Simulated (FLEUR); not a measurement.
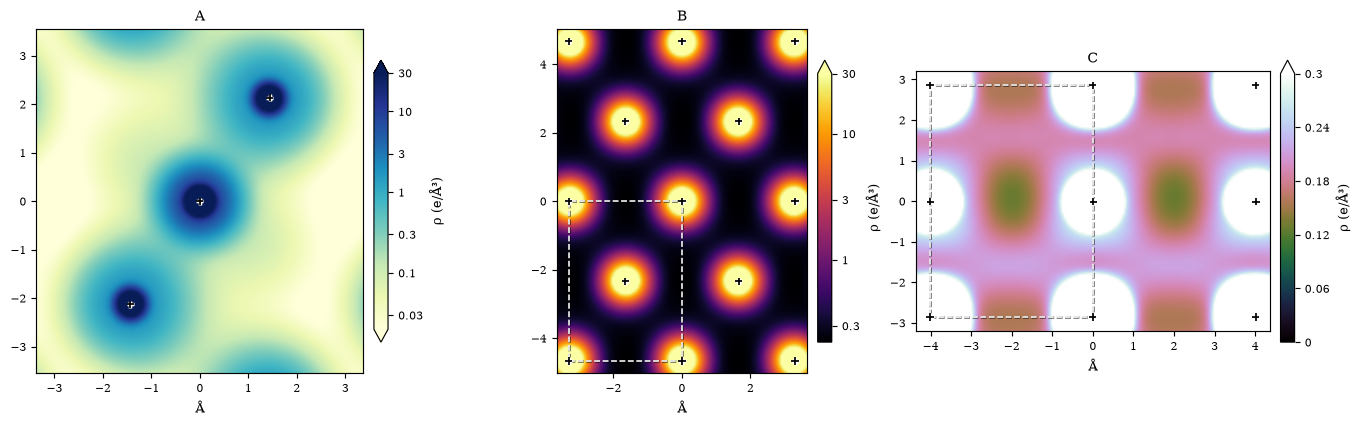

The electron density of 3 systems, each on a plane through atoms (crosses mark nuclei in the plane).

All numbers below come from Kohn-Sham DFT of a periodic cell, PBE, all-electron (FLEUR MaX-R8.1 (later development tree)).

System 1: TiAl, the (101) plane of the standardised cell. Space group P1; changed on purpose from its base cell (atoms moved at random by about 0.05 A).

System 2: ZrS$_{2}$, the (110) plane of the conventional cell. Space group P-3m1; a cell that goes back to a database of computed crystals (as listed there, or changed since), not necessarily the ambient phase.

```cif
data_structure
_symmetry_space_group_name_H-M 'P 1'
_symmetry_Int_Tables_number 1
_cell_length_a 3.6914
_cell_length_b 3.6914
_cell_length_c 6.0411
_cell_angle_alpha 90.000
_cell_angle_beta 90.000
_cell_angle_gamma 120.000
_cell_volume 71.29
loop_
_atom_site_label
_atom_site_type_symbol
_atom_site_fract_x
_atom_site_fract_y
_atom_site_fract_z
_atom_site_occupancy
Zr1 Zr 0.00000 0.00000 0.00000 1
S1 S 0.33333 0.66667 0.23791 1
S2 S 0.66667 0.33333 0.76209 1
```

System 3: Ta, the (101̄) plane of the conventional cell. Space group Im-3m.

```yaml
crystal:
  lattice:
    - [3.30256, 0.00000, 0.00000]
    - [0.00000, 3.30256, 0.00000]
    - [0.00000, 0.00000, 3.30256]
  atoms:
    - { symbol: Ta, position: [0.00000, 0.00000, 0.00000] }
    - { symbol: Ta, position: [0.50000, 0.50000, 0.50000] }
```

### Which map belongs to which system?

Panel A is system 2, ZrS$_{2}$: the plane holds Zr and S. Zr–S (2.57 Å): ρ at the midpoint is about 0.43 e/Å³. Panel B is system 3, Ta: the plane holds Ta. Ta–Ta (2.86 Å): ρ at the midpoint is about 0.31 e/Å³. Panel C is system 1, TiAl: the plane holds Ti and Al.

Wall time of the runs: PBE single point (2 runs), 19 s to 15 min each; PBE band structure (3 atoms), 13 min. They ran on one thread of various Arm Neoverse processors. Launch command of the longest: `inpgen -f crystal.txt -profile fastHighL; fleur_MPI`. The times give a sense of scale, and aren't a controlled comparison. The hosts were shared, so the times are rough.
